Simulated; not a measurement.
```
CELL_PARAMETERS angstrom
0.00191 5.60603 5.60197
5.60599 0.00196 5.60196
2.80394 2.80396 0.00005
ATOMIC_POSITIONS crystal
Be 0.00261 0.99667 0.99734
Te 0.37766 0.37171 0.74733
Be 0.00260 0.49665 0.99739
Te 0.37768 0.87172 0.74726
Be 0.50264 0.99664 0.99739
Te 0.87765 0.37173 0.74726
Be 0.50258 0.49666 0.99747
Te 0.87770 0.87171 0.74722
```

Space group F-43m (the run itself found P1); a cell that goes back to a database of computed crystals (as listed there, or changed since), not necessarily the ambient phase; started from the database structure prototype, which need not be the ambient phase; changed on purpose from its base cell (shaken).

Method: DFT, PBEsol, plane waves, PAW.

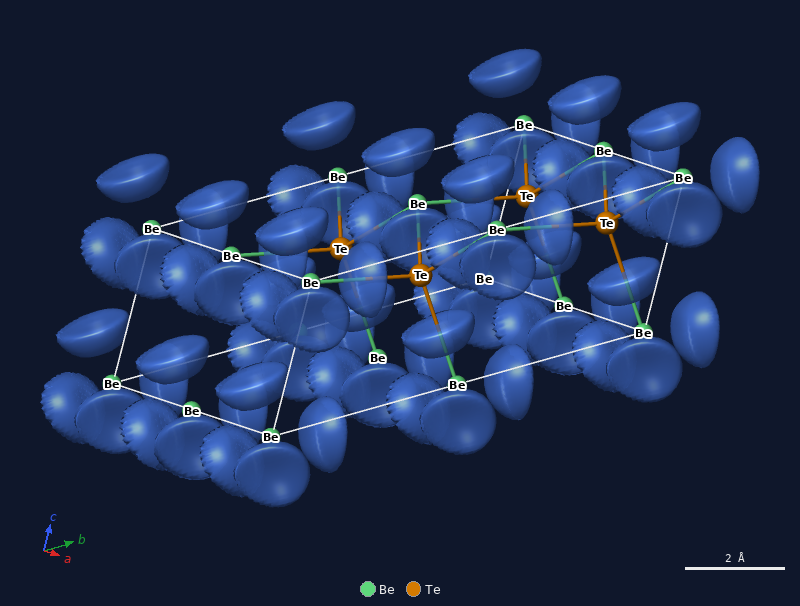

BeTe. Isosurface of the electron localisation function at 0.7 (blue), seen slightly off an axis. Only the valence region is drawn (cores and ρ < 0.01 e/Å³ removed). Sticks mark near contacts.

Core electrons are frozen (PAW), and the valence fields are smoothed inside the atomic spheres.

Where are the electrons localised?

The ELF exceeds this value in 16 regions between bonded Be–Te atoms (shared pairs), counted in one cell of 8 atoms. Any copies at cell faces, edges or corners count once. Profiles from the grid: Be–Te (2.43 Å): the ELF peaks at about 0.90 between the atoms (localised, covalent bonding).

Metal or insulator at this level of theory?

It is gapped, with a Kohn–Sham gap of 1.8 eV at the computed k-points (the band edges may lie off the mesh, which would make the gap smaller).

Timing: the PBEsol relaxation behind this (8 atoms in its input) needed 3.4 min on 2 threads of Arm Neoverse V1, with a peak memory of 0.86 GiB. Command: `dft run input.yaml --threads 2 --pin off --max-ram 2211MiB --backend cpu --events-out ev --progress --plain --runs-dir out`. The host was shared, and the program was a development build.
